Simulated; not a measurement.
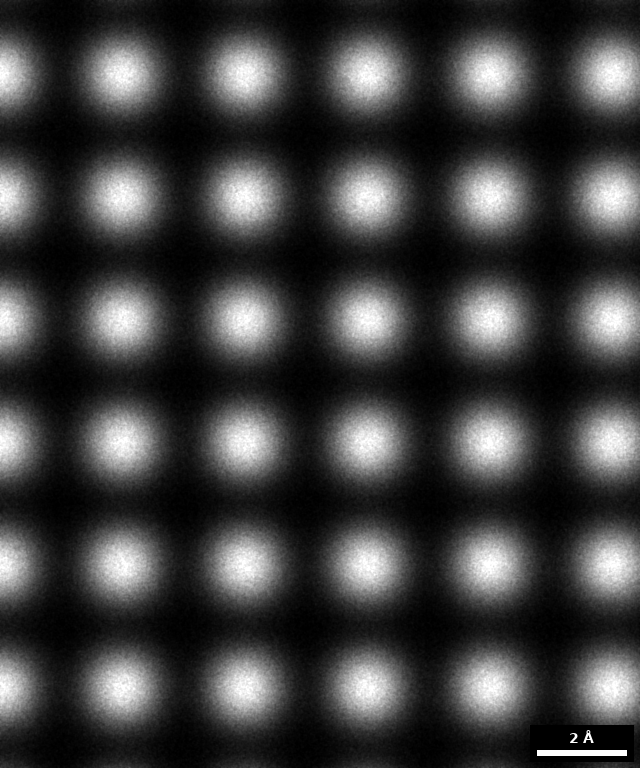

An image along [001] of one of the structures below (computed or model cells, partly hypothetical, each in its standard cell). Simulated incoherent Z contrast: every atom adds Z^1.7 spread by a probe of 1.30 Å full width; channelling and multiple scattering are left out. Shot noise was added.

A. Ta
Space group Im-3m (No. 229). a = 3.255 Å, b = 3.255 Å, c = 3.255 Å, α = 90.00°, β = 90.00°, γ = 90.00°
```tsv
atom	site	symmetry	x	y	z
Ta	2a	m-3m	0.0000	0.0000	0.0000
```

B. Ta
Space group P6/mmm (No. 191). a = 4.766 Å, b = 4.766 Å, c = 2.674 Å, α = 90.00°, β = 90.00°, γ = 120.00°
```tsv
atom	site	symmetry	x	y	z
Ta	1a	6/mmm	0.0000	0.0000	0.0000
Ta	2d	-6m2	0.3333	0.6667	0.5000
```

C. Ta
Space group Pm-3m (No. 221). a = 2.760 Å, b = 2.760 Å, c = 2.760 Å, α = 90.00°, β = 90.00°, γ = 90.00°
```tsv
atom	site	symmetry	x	y	z
Ta	1a	m-3m	0.0000	0.0000	0.0000
```

D. Mo
Space group Fd-3m:1 (No. 227). a = 5.729 Å, b = 5.729 Å, c = 5.729 Å, α = 90.00°, β = 90.00°, γ = 90.00°
```json
{"atom": "Mo", "site": "8b", "symmetry": "-43m", "x": "0.2500", "y": "0.2500", "z": "0.7500"}
```

Question: Which of them gives this image?

Answer: C, Ta. Along [001] the projected cells are A 2.30 × 2.30 Å, 90°; B 2.75 × 2.75 Å, 120°; C 2.76 × 2.76 Å, 90°; D 2.03 × 2.03 Å, 90°. The image repeats as C does.

Structure C: a calculation's starting geometry; the starting structure was generated, so it need not be a known form of this composition.

Run times: 4 timed runs behind this took 1.2 to 2.7 s of wall time each, on 2 to 4 threads of Arm Neoverse V1 or Intel Xeon 6975P-C (Granite Rapids), where recorded. Some hosts were shared, so the times are rough. The program was a development build.
